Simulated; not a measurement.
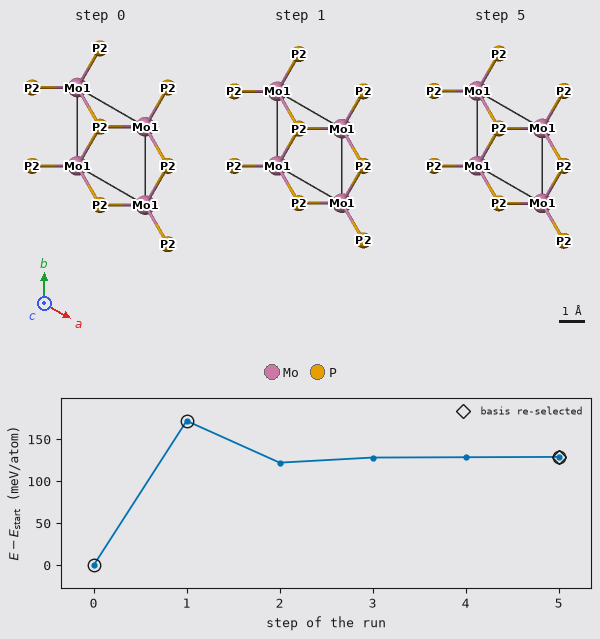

Frames of a relaxation of a crystal of MoP (set up in P-6m2), marked on the history of the run. The picture is a ball-and-stick view of the cell of the calculation, seen along the c axis.

Case: relaxed at 30 GPa.

These are results of an electronic-structure code, DFT PBE, scalar-relativistic, plane waves, PAW, not measurements.

Input file:
```yaml
crystal:
  lattice:
    - [3.2444059762, 0.0, 0.0]
    - [-1.6222029881, 2.8097379955, 0.0]
    - [0.0, 0.0, 3.1928138417]
  atoms:
    - { symbol: Mo, position: [0.0, 0.0, 0.0] }
    - { symbol: P, position: [0.3333333333, 0.6666666667, 0.5] }
basis:
  ecutwfc: 420
kpoints:
  mp_grid: { grid: [18, 18, 14] }
hamiltonian:
  xc: pbe
scf:
  occupations: { method: fermi_dirac, width: 0.15 }
output:
  forces: true
  stress: true
  eigenvalues: true
relax:
  adjacent_minimum: "off"
  f_tol: 0.001
  max_steps: 60
  cell: { stress_tol: 0.02, p_target: 30.0 }
```

Launched with:
```bash
dft run input.yaml --threads 1 --pin off --max-ram 3072MiB --backend cpu --events-out ev --progress --plain --runs-dir out
```

Q: Describe the path.

A: After 4 accepted moves (5 points after the start) the energy has risen by 129 meV per atom. With the target pressure of 30 GPa, the enthalpy E + pV changes by −156 meV per atom. All forces vanish by symmetry, so only the cell relaxes. The pressure goes from 0.00 to 30.00 GPa. At 1 point the geometry stayed and the basis and grid were re-selected for the new cell (energy shift of 0.4 meV per atom at most each time). The atoms keep their places relative to the cell (all moves are under 0.005 Å). Cell: a = b 3.244 → 3.102 Å (−4.4 %), c 3.193 → 3.128 Å (−2.0 %). Volume −10.5 %. Near-neighbour distances that change, for instance: Mo1–P2 2.461 → 2.378 Å. The space group stays P-6m2 (No. 187). From step 0 to 1: volume −11.9 %, energy +172 meV per atom. From step 1 to 5: volume +1.6 %, energy −42.9 meV per atom.

| step | E − E(0), meV/atom | pressure, GPa | volume, Å³/atom | note |
| --- | --- | --- | --- | --- |
| 0 | 0.00 | 0.00 | 14.553 |  |
| 1 | 172.10 | 35.92 | 12.820 |  |
| 2 | 122.32 | 29.01 | 13.066 |  |
| 3 | 128.41 | 29.96 | 13.032 |  |
| 4 | 128.79 | 30.00 | 13.030 |  |
| 5 | 129.16 | 30.00 | 13.030 | same geometry, new basis |

Timing: the PBE cell relaxation behind this (2 atoms in its input) took 52 s of wall time on one thread of AMD EPYC 7R43 (Zen 3), with a peak memory of 0.51 GiB. The host was shared, and the program was a development build.
